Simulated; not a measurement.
System: Ti₃Si, space group Fm-3m (No. 225).

Structure:
```yaml
crystal:
  lattice:
    - [0.00000, 3.14436, 3.14436]
    - [3.14436, 0.00000, 3.14436]
    - [3.14436, 3.14436, 0.00000]
  atoms:
    - { symbol: Ti, position: [0.00000, 0.00000, 0.00000] }
    - { symbol: Ti, position: [0.25000, 0.25000, 0.25000] }
    - { symbol: Ti, position: [0.75000, 0.75000, 0.75000] }
    - { symbol: Si, position: [0.50000, 0.50000, 0.50000] }
```

How it was computed, with an electronic-structure code: plane-wave DFT, no spin polarisation; energies at scaled volumes of the given cell, shape and fractions fixed, counted from the fit's minimum, third-order Birch-Murnaghan fit. Level: PBE.

- k mesh: 7×7×7
- occupations: Fermi–Dirac
- smearing width: 0.05 eV
- potentials: built-in PAW
- wave cutoff: 420 eV
- density cutoff: 1680 eV

What does the calculation give for the energy against volume? The volume takes the values 14.61, 14.92, 15.23, 15.54, 15.86, 16.17, 16.48 Å³/atom.

A third-order Birch–Murnaghan fit gives V0 = 15.50 Å³/atom, B0 = 132 GPa and B′ = 3.9. The energy is 23.06 meV/atom at volume 14.61 Å³/atom and 23.08 meV/atom at 16.48 Å³/atom; the lowest computed point is at volume 15.54 Å³/atom (0.05 meV/atom), and no other minimum shows.

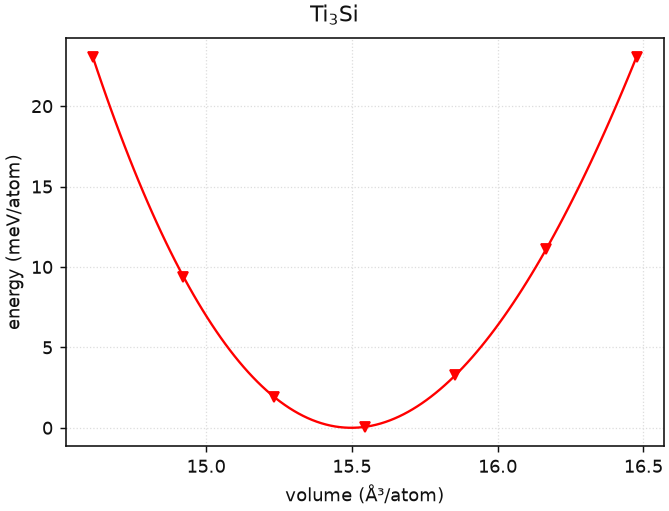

Run time: the PBE equation of state behind this (4 atoms in its input) took 8.7 s of wall time on 2 threads of Arm Neoverse V1. The host was shared, and the program was a development build.
